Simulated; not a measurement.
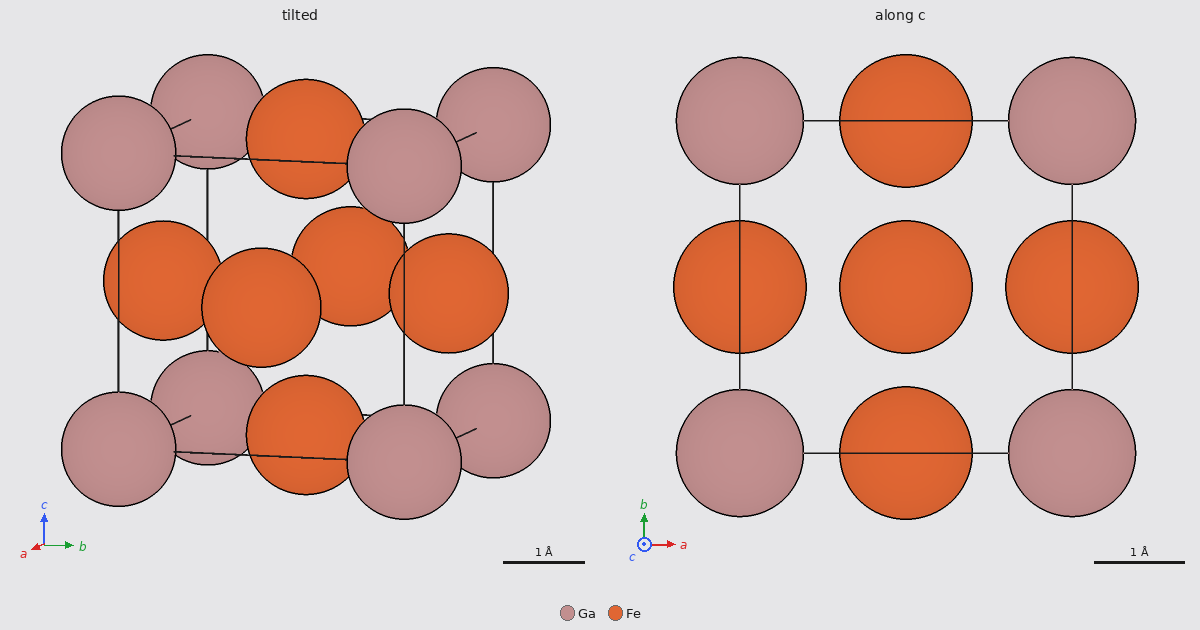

The crystal in a spheres-only representation, seen slightly off an axis and along the c axis. Thin lines show the conventional unit cell, with boundary atoms drawn in all their periodic places.

Explain the picture.

Its composition is GaFe₃. It is primitive cubic, space group Pm-3m (No. 221). It adopts the structure known as Cu₃Au (L1₂) type. Atoms per cell: 4 (1 Ga, 3 Fe). Each Ga atom is coordinated by twelve Fe in a cuboctahedral arrangement at about 2.6 Å. Fe is linked to eight Fe and four Ga in a cuboctahedral arrangement (about 2.6 Å to Fe, 2.6 Å to Ga).

Source of the structure: a structure as deposited in the Crystallography Open Database. Earlier steps of the study, as a rule a relaxation of our own, may have changed the cell and positions, so they can lie some per cent off the listed ones. A calculation with the program used it as input.

At this level of theory the run's own cell isn't at rest (stretched, at -20 GPa), so its distances can differ from those at equilibrium, the more so the softer the solid.

Timing: a run of the LDA single point behind this (4 atoms in its input) took 6.6 s on 4 threads of Arm Neoverse V1, with a peak memory of 0.52 GiB. Launch command: `dft run input.yaml --threads 4 --pin off --max-ram 9216MiB --backend cpu --events-out ev --progress --plain --runs-dir out`. The host was shared with other jobs. The program was a development build.
